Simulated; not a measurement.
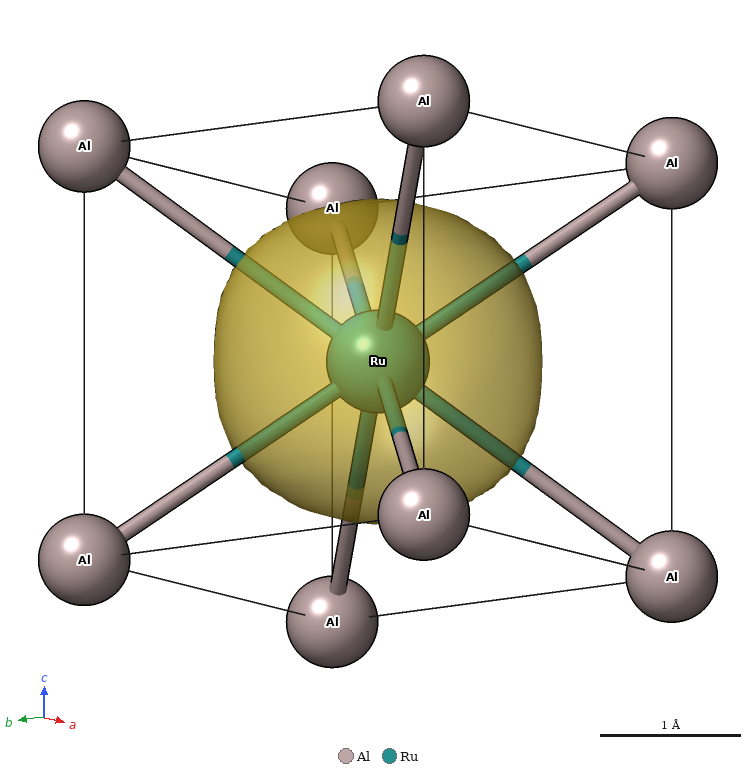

Figure. AlRu. Isosurface of the valence electron density at 0.4 e/Å³ (yellow), seen at an oblique angle. Sticks mark near contacts.

Space group Pm-3m; a structure taken from a database or generated by program, which may or may not match a known phase; computed without spin polarisation.

The calculation used DFT PBE, scalar-relativistic, plane waves, PAW.

Core electrons are frozen (PAW), and the valence fields are smoothed inside the atomic spheres.

```
Al Ru
1.0
     3.00373    0.00000    0.00000
     0.00000    3.00373    0.00000
     0.00000    0.00000    3.00373
Al Ru
1 1
Cartesian
  0.0000 0.0000 0.0000
  1.5019 1.5019 1.5019
```

How is the density connected at this value?

Answer. At this value the density breaks into separate islands; it holds about 75 % of the electrons treated as valence (semicore included). It bridges none of the near contacts. It is pinched off along the shortest Al–Ru (2.60 Å) contacts. On the grid the lowest density along these lines, outside the cores, is 0.26 e/Å³ (Al–Ru, 2.60 Å).

What Bader charges does the calculation give?

Answer. Electrons move from Al towards Ru. Bader charges: Al +1.91 and Ru −1.91 e.

Does the calculation make it a metal, or give it a gap?

Answer. It is gapless in this calculation (a metal or semimetal).

Run time: the PBE single point behind this (2 atoms in its input) took 33 s of wall time on one thread of Intel Xeon Platinum 8259CL (Skylake/Cascade Lake), with a peak memory of 0.43 GiB. Command: `dft run input.yaml --threads 1 --pin off --max-ram 2560MiB --backend cpu --events-out ev --progress --plain --runs-dir out`. The host was shared, so the time is rough. The program was a development build.
